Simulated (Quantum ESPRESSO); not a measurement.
## Relaxation of cell and atoms, with input and output: BN (part 3 of 3)

BN (P6₃/mmc, 4 atoms in the cell); Kohn-Sham DFT of a periodic cell, rev-vdW-DF2, PseudoDojo 0.4.1 SR PBE standard, no spin polarisation (Quantum ESPRESSO 7.5); cutoff 1142.88 eV, 12×12×4 k-mesh, fermi-dirac of 0.05 eV. The structure derives from an entry of the Crystallography Open Database.

Geometry of the input (Å; fractional positions):
```
2.4982  0.0000  0.0000
-1.2491  2.1635  0.0000
0.0000  0.0000  6.6357
N  0.6667  0.3333  0.2500
N  0.3333  0.6667  0.7500
B  0.6667  0.3333  0.7500
B  0.3333  0.6667  0.2500
```

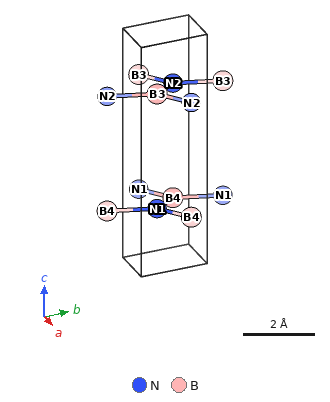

The structure as given in the input (ball-and-stick view of the cell of the calculation, seen slightly off an axis; neighbours outside the cell are drawn fainter; atoms are numbered from 1 in the order of the input).

## Output, continued
```
     total energy              =     -53.71365613 Ry
     estimated scf accuracy    <       0.00000027 Ry

     iteration #  8     ecut=    84.00 Ry     beta= 0.50
     Davidson diagonalization with overlap
     ethr =  1.67E-09,  avg # of iterations =  1.3

     total energy              =     -53.71365614 Ry
     estimated scf accuracy    <       0.00000003 Ry

     iteration #  9     ecut=    84.00 Ry     beta= 0.50
     Davidson diagonalization with overlap
     ethr =  1.94E-10,  avg # of iterations =  2.1

     total energy              =     -53.71365615 Ry
     estimated scf accuracy    <          2.1E-09 Ry

     iteration # 10     ecut=    84.00 Ry     beta= 0.50
     Davidson diagonalization with overlap
     ethr =  1.31E-11,  avg # of iterations =  3.5

     total energy              =     -53.71365615 Ry
     estimated scf accuracy    <          4.5E-11 Ry

     iteration # 11     ecut=    84.00 Ry     beta= 0.50
     Davidson diagonalization with overlap
     ethr =  2.80E-13,  avg # of iterations =  2.7

     End of self-consistent calculation

          k = 0.0000 0.0000 0.0000 (  3077 PWs)   bands (ev):

   -12.9483 -12.6020  -1.5201   0.8646   3.4008   3.4008   3.4462   3.4462
     9.9195  15.1012  16.3400  16.3400  16.4891  16.4891

          k = 0.0000 0.0000 0.0957 (  3078 PWs)   bands (ev):

   -12.9007 -12.6561  -1.2332   0.4246   3.4074   3.4074   3.4395   3.4395
    10.6690  14.2261  16.3612  16.3612  16.4666  16.4666

          k =-0.0000-0.0000-0.1914 (  3072 PWs)   bands (ev):

   -12.7816 -12.7816  -0.4748  -0.4748   3.4234   3.4234   3.4234   3.4234
    12.4105  12.4105  16.4133  16.4133  16.4133  16.4133

          k = 0.0000 0.0956 0.0000 (  3110 PWs)   bands (ev):

   -12.8134 -12.4723  -1.3340   1.0297   2.8503   2.8915   3.1439   3.1944
    10.1680  14.9948  16.1697  16.3997  16.9245  17.0699

          k = 0.0000 0.0956 0.0957 (  3098 PWs)   bands (ev):

   -12.7664 -12.5255  -1.0497   0.5927   2.8582   2.8895   3.1513   3.1870
    10.8977  14.2620  16.2279  16.3832  16.9451  17.0485

          k = 0.0000 0.0956-0.1914 (  3098 PWs)   bands (ev):

   -12.6491 -12.6491  -0.2986  -0.2986   2.8760   2.8760   3.1691   3.1691
    12.5800  12.5800  16.3166  16.3167  16.9958  16.9958

          k = 0.0000 0.1913 0.0000 (  3116 PWs)   bands (ev):

   -12.4157 -12.0910  -0.7821   1.4521   1.5024   1.5143   2.5186   2.5788
    10.8163  14.5690  15.7575  15.8197  16.3253  18.5101

          k = 0.0000 0.1913 0.0957 (  3119 PWs)   bands (ev):

   -12.3709 -12.1415  -0.5083   1.0601   1.4674   1.5334   2.5273   2.5699
    11.4767  14.1407  15.8178  15.9047  16.3848  17.8709

          k = 0.0000 0.1913-0.1914 (  3112 PWs)   bands (ev):

   -12.2590 -12.2590   0.2126   0.2126   1.5011   1.5011   2.5486   2.5486
    12.9206  12.9206  15.9240  15.9240  16.8563  16.8563

          k = 0.0000 0.2869 0.0000 (  3118 PWs)   bands (ev):

   -11.7818 -11.4860  -0.3260  -0.2509   0.1109   1.7934   1.8622   2.2794
    11.7424  13.5153  14.0311  15.3363  16.2517  19.7587

          k = 0.0000 0.2869 0.0957 (  3126 PWs)   bands (ev):

   -11.7407 -11.5317  -0.3356  -0.2707   0.4007   1.8034   1.8520   1.9029
    12.1660  13.4127  14.2857  15.3374  16.2746  18.2850

          k = 0.0000 0.2869-0.1914 (  3122 PWs)   bands (ev):

   -11.6385 -11.6385  -0.3119  -0.3119   1.1057   1.1057   1.8276   1.8276
    12.9048  12.9048  15.0785  15.0785  16.7102  16.7102

          k = 0.0000 0.3825 0.0000 (  3138 PWs)   bands (ev):

   -10.9779 -10.7290  -2.0962  -1.9980   1.1702   1.2448   1.2820   3.2248
    11.5810  12.5068  12.8433  14.9964  16.2808  20.3184

          k = 0.0000 0.3825 0.0957 (  3143 PWs)   bands (ev):

   -10.9430 -10.7671  -2.0868  -2.0166   1.1810   1.2338   1.5339   2.8962
    11.5283  12.1885  13.6912  14.9875  16.3785  18.6624

          k = 0.0000 0.3825-0.1914 (  3132 PWs)   bands (ev):

   -10.8566 -10.8566  -2.0562  -2.0562   1.2073   1.2073   2.1782   2.1782
    11.7560  11.7560  14.7281  14.7281  17.0868  17.0868

          k = 0.0000 0.4782 0.0000 (  3140 PWs)   bands (ev):

   -10.1730 -10.0032  -3.5022  -3.4038   0.7612   0.8391   2.5476   4.0857
     9.7736  11.1462  13.8477  14.7805  16.6376  19.4969

          k = 0.0000 0.4782 0.0957 (  3141 PWs)   bands (ev):

   -10.1487 -10.0286  -3.4919  -3.4222   0.7725   0.8276   2.7610   3.8500
     9.8506  10.8167  14.2374  14.7898  16.9154  18.7973

          k = 0.0000 0.4782-0.1914 (  3148 PWs)   bands (ev):

   -10.0892 -10.0892  -3.4611  -3.4611   0.7999   0.7999   3.2934   3.2934
    10.2229  10.2229  14.6963  14.6963  17.7834  17.7834

          k =-0.0000-0.5738-0.0000 (  3118 PWs)   bands (ev):

    -9.7714  -9.6864  -4.0724  -3.9949   0.6197   0.6986   3.2602   4.3947
     8.9991  10.5119  14.2505  14.7068  17.2881  18.4456

          k =-0.0000-0.5738 0.0957 (  3140 PWs)   bands (ev):

    -9.7587  -9.6986  -4.0656  -4.0107   0.6311   0.6870   3.4359   4.2486
     9.0794  10.1453  14.4502  14.7245  17.6748  18.3602

          k =-0.0000-0.5738-0.1914 (  3156 PWs)   bands (ev):

    -9.7285  -9.7285  -4.0426  -4.0426   0.6589   0.6589   3.8551   3.8551
     9.4808   9.4808  14.6898  14.6898  18.2052  18.2052

          k = 0.0828 0.1435 0.0000 (  3101 PWs)   bands (ev):

   -12.5470 -12.2167  -0.9648   1.3547   1.9494   1.9780   2.6402   2.6914
    10.6198  14.7328  16.2598  16.2599  16.4130  17.2606

          k = 0.0828 0.1435 0.0957 (  3099 PWs)   bands (ev):

   -12.5014 -12.2681  -0.6869   0.9187   1.9586   1.9890   2.6479   2.6838
    11.3070  14.2289  16.2754  16.3989  16.3995  17.1363

          k = 0.0828 0.1435-0.1914 (  3114 PWs)   bands (ev):

   -12.3877 -12.3877   0.0470   0.0470   1.9787   1.9787   2.6658   2.6658
    12.8468  12.8468  16.3437  16.3437  16.7502  16.7502

          k = 0.0828 0.2391 0.0000 (  3115 PWs)   bands (ev):

   -12.0299 -11.7221  -0.2412   0.4703   0.5165   1.8532   1.9160   1.9815
    11.4277  14.0505  14.6797  16.0565  16.6366  18.1885

          k = 0.0828 0.2391 0.0957 (  3124 PWs)   bands (ev):

   -11.9873 -11.7698   0.0015   0.4882   0.5136   1.5947   1.8665   1.9088
    11.9835  13.8114  14.9364  16.0549  16.6087  17.6356

          k = 0.0828 0.2391-0.1914 (  3130 PWs)   bands (ev):

   -11.8810 -11.8810   0.4021   0.4021   0.8401   0.8401   1.8867   1.8867
    13.0628  13.0628  15.6982  15.6982  16.6973  16.6973

          k = 0.0828 0.3347 0.0000 (  3134 PWs)   bands (ev):

   -11.3050 -11.0342  -1.2438  -1.1652   0.7972   1.1076   1.1816   2.8465
    12.4972  12.5515  13.0869  15.7169  16.6990  19.4971

          k = 0.0828 0.3347 0.0957 (  3133 PWs)   bands (ev):

   -11.2672 -11.0759  -1.2390  -1.1818   1.0428   1.1302   1.1758   2.4962
    12.2177  12.7524  13.7714  15.6871  16.6920  18.2891

          k = 0.0828 0.3347-0.1914 (  3142 PWs)   bands (ev):

   -11.1734 -11.1734  -1.2158  -1.2158   1.1381   1.1381   1.7423   1.7423
    12.4157  12.4157  15.1895  15.1895  16.9682  16.9682

          k = 0.0828 0.4304 0.0000 (  3144 PWs)   bands (ev):

   -10.4781 -10.2680  -2.8240  -2.7259   0.5570   0.6379   2.0455   3.7860
    10.6215  11.7003  13.6924  15.4431  16.7930  19.8894

          k = 0.0828 0.4304 0.0957 (  3151 PWs)   bands (ev):

   -10.4483 -10.2998  -2.8136  -2.7440   0.5676   0.6250   2.2790   3.5048
    10.6545  11.4228  14.3232  15.4355  16.8807  18.5539

          k = 0.0828 0.4304-0.1914 (  3138 PWs)   bands (ev):

   -10.3751 -10.3751  -2.7826  -2.7826   0.5953   0.5953   2.8681   2.8681
    10.9392  10.9392  15.2089  15.2089  17.4551  17.4551

          k = 0.0828 0.5260 0.0000 (  3139 PWs)   bands (ev):

    -9.8164  -9.7026  -3.8488  -3.7613   0.2685   0.3525   3.1651   4.3999
     9.2705  10.6388  14.6044  15.2957  17.1922  18.9586

          k = 0.0828 0.5260 0.0957 (  3141 PWs)   bands (ev):

    -9.7997  -9.7193  -3.8402  -3.7782   0.2799   0.3394   3.3511   4.2325
     9.3399  10.3074  14.8942  15.3086  17.4522  18.3846

          k = 0.0828 0.5260-0.1914 (  3136 PWs)   bands (ev):

    -9.7595  -9.7595  -3.8133  -3.8133   0.3089   0.3089   3.7994   3.7994
     9.7035   9.7035  15.2446  15.2446  17.9668  17.9668

          k = 0.1656 0.2869 0.0000 (  3107 PWs)   bands (ev):

   -11.4181 -11.1402  -0.7169  -0.6983   0.6317   0.8465   0.9115   2.7144
    12.4143  13.1303  13.1679  16.9476  17.4053  18.0709

          k = 0.1656 0.2869 0.0957 (  3134 PWs)   bands (ev):

   -11.3793 -11.1830  -0.7231  -0.7062   0.8471   0.8526   0.9563   2.3587
    12.4199  13.0137  13.9392  17.0123  17.1708  17.5344

          k = 0.1656 0.2869-0.1914 (  3140 PWs)   bands (ev):

   -11.2832 -11.2832  -0.7207  -0.7207   0.8681   0.8681   1.5962   1.5962
    12.6759  12.6759  15.6423  15.6423  17.1908  17.1908

          k = 0.1656 0.3825 0.0000 (  3139 PWs)   bands (ev):

   -10.6498 -10.4199  -2.0740  -2.0170  -0.0178   0.0582   1.7713   3.6076
    11.4170  12.0164  13.6749  16.9817  17.9053  19.0068

          k = 0.1656 0.3825 0.0957 (  3141 PWs)   bands (ev):

   -10.6174 -10.4549  -2.0692  -2.0286  -0.0094   0.0443   2.0156   3.3058
    11.3544  11.8313  14.4877  16.9058  17.7446  18.0210

          k = 0.1656 0.3825-0.1914 (  3152 PWs)   bands (ev):

   -10.5374 -10.5374  -2.0523  -2.0523   0.0149   0.0149   2.6324   2.6324
    11.4995  11.4995  16.0365  16.0365  17.6427  17.6427

          k = 0.1656 0.4782 0.0000 (  3146 PWs)   bands (ev):

    -9.8945  -9.7421  -3.2638  -3.1744  -0.5414  -0.4534   2.9990   4.3920
     9.9056  10.8743  15.0485  16.7789  17.5491  17.8358

          k = 0.1656 0.4782 0.0957 (  3139 PWs)   bands (ev):

    -9.8726  -9.7649  -3.2540  -3.1907  -0.5307  -0.4683   3.2009   4.1902
     9.9318  10.6296  15.5833  16.7505  17.4979  17.8847

          k = 0.1656 0.4782-0.1914 (  3140 PWs)   bands (ev):

    -9.8191  -9.8191  -3.2256  -3.2256  -0.5016  -0.5016   3.6943   3.6943
    10.1813  10.1813  16.4553  16.4553  17.6468  17.6468

          k = 0.1656 0.5738 0.0000 (  3123 PWs)   bands (ev):

    -9.5258  -9.4526  -3.7643  -3.6713  -0.7140  -0.6218   3.7002   4.6384
     9.2640  10.3240  15.8831  16.6981  17.2425  17.6123

          k = 0.1656 0.5738 0.0957 (  3132 PWs)   bands (ev):

    -9.5149  -9.4632  -3.7543  -3.6885  -0.7025  -0.6371   3.8586   4.5333
     9.2864  10.0436  16.2090  16.7018  17.2905  17.7201

          k = 0.1656 0.5738-0.1914 (  3128 PWs)   bands (ev):

    -9.4889  -9.4889  -3.7250  -3.7250  -0.6717  -0.6717   4.2213   4.2213
     9.5432   9.5432  16.6237  16.6237  17.5631  17.5631

          k = 0.2485 0.4304 0.0000 (  3145 PWs)   bands (ev):

    -9.9300  -9.7632  -2.7848  -2.7455  -1.0852  -1.0239   2.9249   4.3821
    10.3130  10.9551  15.1230  16.8647  18.2220  18.4327

          k = 0.2485 0.4304 0.0957 (  3143 PWs)   bands (ev):

    -9.9061  -9.7882  -2.7809  -2.7535  -1.0796  -1.0363   3.1330   4.1660
    10.2918  10.7757  15.7257  16.9456  18.1833  18.3969

          k = 0.2485 0.4304-0.1914 (  3152 PWs)   bands (ev):

    -9.8477  -9.8477  -2.7692  -2.7692  -1.0613  -1.0613   3.6445   3.6445
    10.4430  10.4430  16.7513  16.7513  18.1746  18.1746

          k = 0.2485 0.5260 0.0000 (  3136 PWs)   bands (ev):

    -9.3863  -9.3081  -3.3262  -3.2163  -1.6952  -1.6232   3.9666   4.7846
     9.5725  10.1606  15.9462  16.6052  18.0763  18.2911

          k = 0.2485 0.5260 0.0957 (  3139 PWs)   bands (ev):

    -9.3748  -9.3194  -3.3121  -3.2345  -1.6883  -1.6372   4.1135   4.7023
     9.5278   9.9593  16.2077  16.9973  18.0071  18.2045

          k = 0.2485 0.5260-0.1914 (  3142 PWs)   bands (ev):

    -9.3470  -9.3470  -3.2753  -3.2753  -1.6663  -1.6663   4.4396   4.4396
     9.6259   9.6259  16.8763  16.8763  18.0846  18.0846

          k = 0.3313 0.5738 0.0000 (  3123 PWs)   bands (ev):

    -9.1570  -9.1570  -3.1493  -2.9584  -2.3382  -2.3382   4.6560   4.6560
     9.6822   9.6822  15.3072  17.8020  17.8020  18.6219

          k = 0.3313 0.5738 0.0957 (  3138 PWs)   bands (ev):

    -9.1567  -9.1567  -3.1221  -2.9871  -2.3430  -2.3430   4.7072   4.7072
     9.5448   9.5448  15.6424  17.8539  18.1479  18.1479

          k = 0.3313 0.5738-0.1914 (  3120 PWs)   bands (ev):

    -9.1565  -9.1565  -3.0554  -3.0554  -2.3479  -2.3479   4.7602   4.7602
     9.4097   9.4097  16.5802  16.5802  18.5331  18.5331

     the Fermi energy is     7.9684 ev

!    total energy              =     -53.71365615 Ry
     estimated scf accuracy    <          6.7E-12 Ry
     smearing contrib. (-TS)   =      -0.00000000 Ry
     internal energy E=F+TS    =     -53.71365615 Ry

     The total energy is F=E-TS. E is the sum of the following terms:
     one-electron contribution =     -14.57262028 Ry
     hartree contribution      =      15.73759395 Ry
     xc contribution           =     -17.39562135 Ry
     ewald contribution        =     -37.48300846 Ry

     convergence has been achieved in  11 iterations

     Forces acting on atoms (cartesian axes, Ry/au):

     atom    1 type  1   force =     0.00000000    0.00000000   -0.00000000
     atom    2 type  1   force =    -0.00000000   -0.00000000   -0.00000000
     atom    3 type  2   force =    -0.00000000   -0.00000000    0.00000000
     atom    4 type  2   force =     0.00000000    0.00000000   -0.00000000

     Total force =     0.000000     Total SCF correction =     0.000000

     Computing stress (Cartesian axis) and pressure

          total   stress  (Ry/bohr**3)                   (kbar)     P=        0.18
   0.00000188  -0.00000000  -0.00000000            0.28       -0.00       -0.00
  -0.00000000   0.00000188   0.00000000           -0.00        0.28        0.00
  -0.00000000  -0.00000000  -0.00000010           -0.00       -0.00       -0.01

=------------------------------------------------------------------------------=
   JOB DONE.
=------------------------------------------------------------------------------=
```

## Summary

- outcome: converged
- space group (tolerance 0.01 Å): P6₃/mmc (194)
- electrons treated: 16
- free energy: −730.8115 eV
- Fermi energy: 7.968 eV
- gap on the k-point mesh: 4.21 eV
- pressure: 0.02 GPa
- final volume: 35.72 Å³
- largest force (length of the vector) at the end: under 0.001 eV/Å
- final cell: a = 2.514 Å, b = 2.514 Å, c = 6.528 Å, α = 90.00°, β = 90.00°, γ = 120.00°
- hardware: 1 thread of Arm Neoverse V1, 24 GiB of memory available, shared host
- wall time: 6.6 min
- peak memory: 0.12 GiB

## Notes

The record of the run, not the program, notes: potentials made for another functional. Points of doubt noted for this run: potentials made for another functional.
